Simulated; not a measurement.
# Cd₂SeS (interface cell): what the fields show

```xyz
20
Lattice="4.1186 0.0000 0.0000 0.0000 5.8246 0.0000 20.5930 -29.1228 21.5348" Properties=species:S:1:pos:R:3 pbc="T T T"
Cd    2.0593    2.9501    0.5190
S     4.1185    4.3945    0.5013
Cd    4.1186    0.0353    2.5540
S     6.1779    1.4866    2.5652
Cd    6.1779   -2.8753    4.6179
S     8.2373   -1.4190    4.6179
Cd    8.2372   -5.7893    6.6816
S    10.2964   -4.3378    6.6704
Cd   10.2965   -8.6992    8.7166
S    12.3557   -7.2546    8.7343
Cd   12.3557  -11.7487   10.8671
Se   14.4150  -10.1587   10.8921
Cd   14.4150  -14.6573   13.1418
Se   16.4743  -13.0724   13.1280
Cd   16.4744  -17.5742   15.3853
Se   18.5337  -15.9929   15.3853
Cd   18.5337  -20.4820   17.6286
Se   20.5929  -18.8969   17.6424
Cd   20.5930  -23.3980   19.9033
Se   22.6523  -21.8080   19.8783
```

Level of theory: DFT PBEsol, scalar-relativistic, plane waves, PAW.

The density is the valence pseudo-density of a PAW calculation; it isn't the true density close to the nuclei.

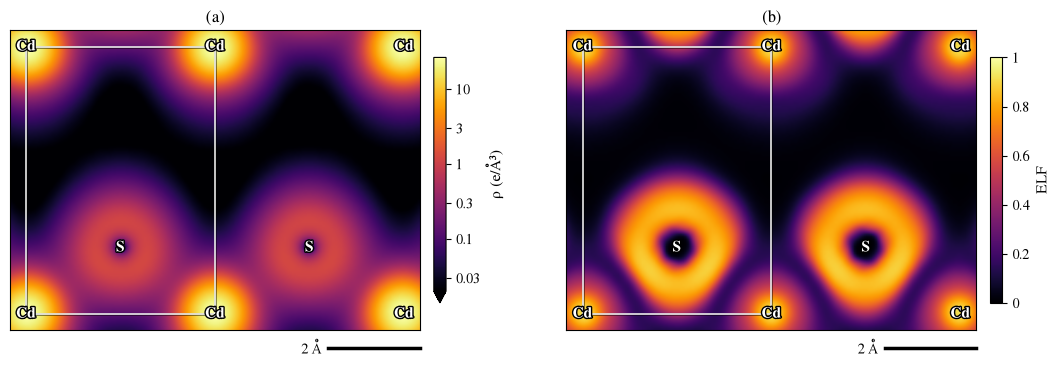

Figure 1. (a) valence charge density (pseudo); (b) ELF on the (001) plane of the calculation cell.

### What do the fields say about this system?

Atoms in the plane: Cd and S.
Cd–S (2.52 Å): ρ is about 0.43 e/Å³ halfway; the ELF peaks at about 0.90 in the valence shell of S, 0.8 Å from its nucleus, and is about 0.30 at the midpoint.
Between the atoms the lowest density in this plane is 0.01 e/Å³.
The features right at Cd lie inside the PAW spheres, where the map follows smoothed inner orbitals and isn't to be read closely.

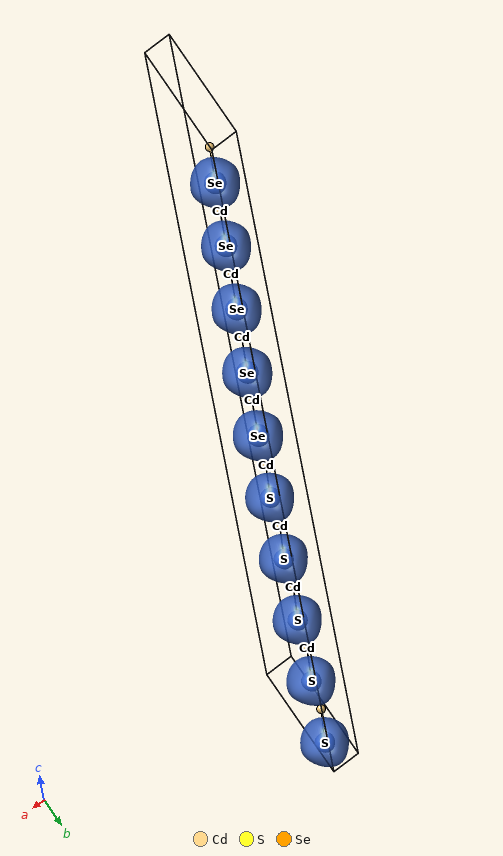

Figure 2. Isosurface of the electron localisation function at 0.65 (blue), seen slightly off an axis. Core shells and regions of very low density are left out. Sticks mark near contacts.

### Identify the bonds, lone pairs and shells in this picture.

At this value the surface marks out five regions wrapped around S (the valence shell of each) and five regions wrapped around Se (the valence shell of each), counted in one cell of 20 atoms. Any copies at cell faces, edges or corners count once. Profiles from the grid: Cd–S (2.51 Å): the ELF peaks at about 0.90 in the valence shell of S, 0.8 Å from its nucleus, and is about 0.30 at the midpoint. Cd–Se (2.60 Å): the ELF is about 0.40 at the midpoint.

### Does the calculation give a band gap?

It is gapped, with a Kohn–Sham gap of 0.46 eV on the k-point mesh, an upper bound to the gap of this method.

Cost: the PBEsol cell relaxation behind this (20 atoms in its input) needed 27 min (wall time) on 2 threads of Arm Neoverse V2, with a peak memory of 3.7 GiB. The command was `dft run input.yaml --threads 2 --pin off --max-ram 5120MiB --backend cpu --events-out ev --progress --plain --runs-dir out`. The host was shared, and the program was a development build.
